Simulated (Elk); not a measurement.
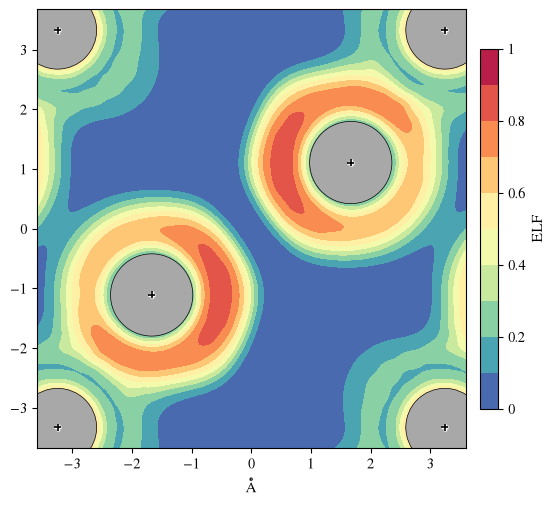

The ELF on a plane through atoms (crosses mark nuclei in the plane; grey discs cover the cores).

Computed with Elk 11.2.3 (patched build), DFT, PBE, all-electron APW+lo, Dirac cores, scalar-relativistic bands.

Candidates:
A. CdTe, a = 6.13 Å, b = 6.13 Å, c = 6.13 Å, α = 90.00°, β = 90.00°, γ = 90.00°. Space group Fm-3m; a structure from a database of computed crystals, not necessarily the ambient phase.
B. Ge, a = 5.15 Å, b = 5.15 Å, c = 2.79 Å, α = 90.00°, β = 90.00°, γ = 90.00°. Space group I4₁/amd; a structure from a database of computed crystals, not necessarily the ambient phase.
C. SnSe₂, a = 3.84 Å, b = 3.84 Å, c = 6.49 Å, α = 90.00°, β = 90.00°, γ = 120.00°. Space group P-3m1; a structure from a database of computed crystals, not necessarily the ambient phase.

Which candidate gave the map?

Candidate C: SnSe₂ on the (110) plane of the conventional cell, which holds Sn and Se. Sn–Se (2.72 Å): the ELF peaks at about 0.80 in the valence shell of Se, 1.1 Å from its nucleus, and drops to about 0.20 between the two atoms.

Timing: 3 timed runs behind this (inputs of 2 to 3 atoms) needed 96 s to 3.8 min of wall time each, on one thread of Arm Neoverse N1. Launch command: `OMP_NUM_THREADS=1 elk`. The hosts were shared with other jobs.
